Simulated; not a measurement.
```xyz
5
Lattice="4.0600 0.0000 0.0000 0.0000 4.0600 0.0000 0.0000 0.0000 4.0600" Properties=species:S:1:pos:R:3 pbc="T T T"
Mn    0.0000    2.0300    2.0300
Mn    2.0300    0.0000    2.0300
Mn    2.0300    2.0300    0.0000
Sn    0.0000    0.0000    0.0000
N     2.0300    2.0300    2.0300
```

Space group Pm-3m; computed pressure about 4 GPa in this cell; the SCF solution may not be the lowest one; the program warned that another magnetic order may lie lower; spin-polarised.

All numbers below come from an electronic-structure code, DFT r2SCAN, scalar-relativistic, plane waves, PAW.

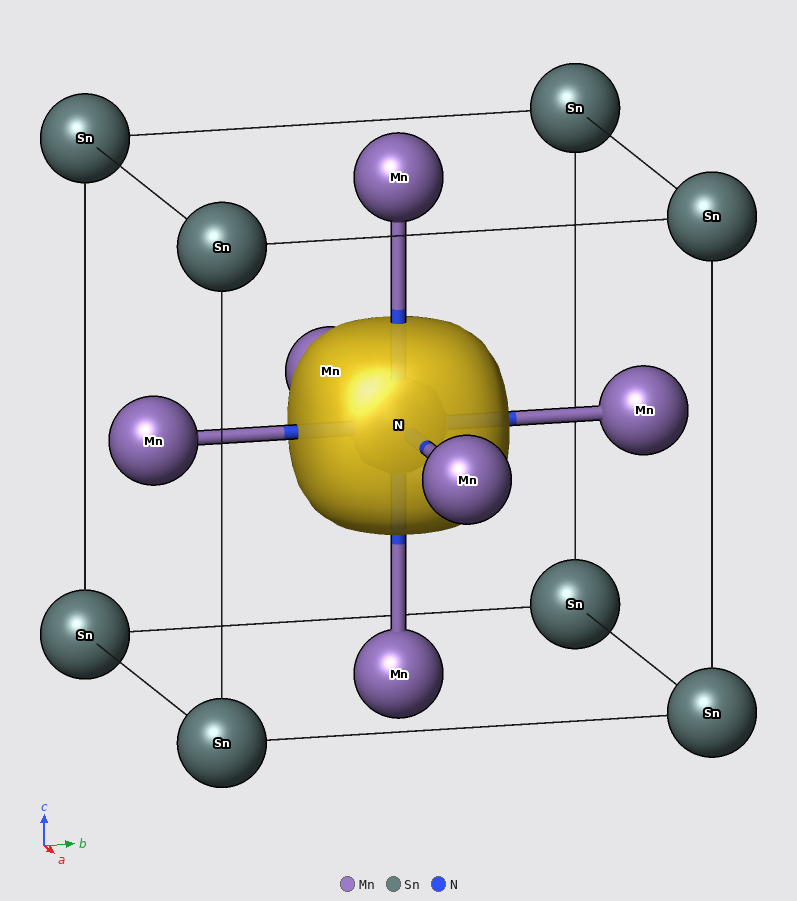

Mn$_{3}$SnN. Isosurface of the electron localisation function at 0.6 (yellow), seen at an oblique angle. Core shells and regions of very low density are left out. Sticks mark near contacts.

In a PAW calculation such maps are meaningful between the atoms, not at the nuclei.

### What do the ELF domains correspond to?

At this value the surface marks out one region wrapped around N (its valence shell), counted in one cell of 5 atoms. Regions shared between cells count once. Along the contacts the grid gives the following. Mn–N (2.03 Å): the ELF peaks at about 0.80 in the valence shell of N, 0.6 Å from its nucleus, and is about 0.20 at the midpoint; no shared electron pair shows on this line. Mn–Sn (2.87 Å): the ELF is about 0.40 at the midpoint.

The r2SCAN single point behind this (5 atoms in its input) needed 1.8 min of wall time on one thread of Arm Neoverse V1, with a peak memory of 0.71 GiB. Launch command: `dft run input.yaml --threads 1 --pin off --max-ram 2560MiB --backend cpu --events-out ev --progress --plain --runs-dir out`. The host was shared with other jobs. The program was a development build.
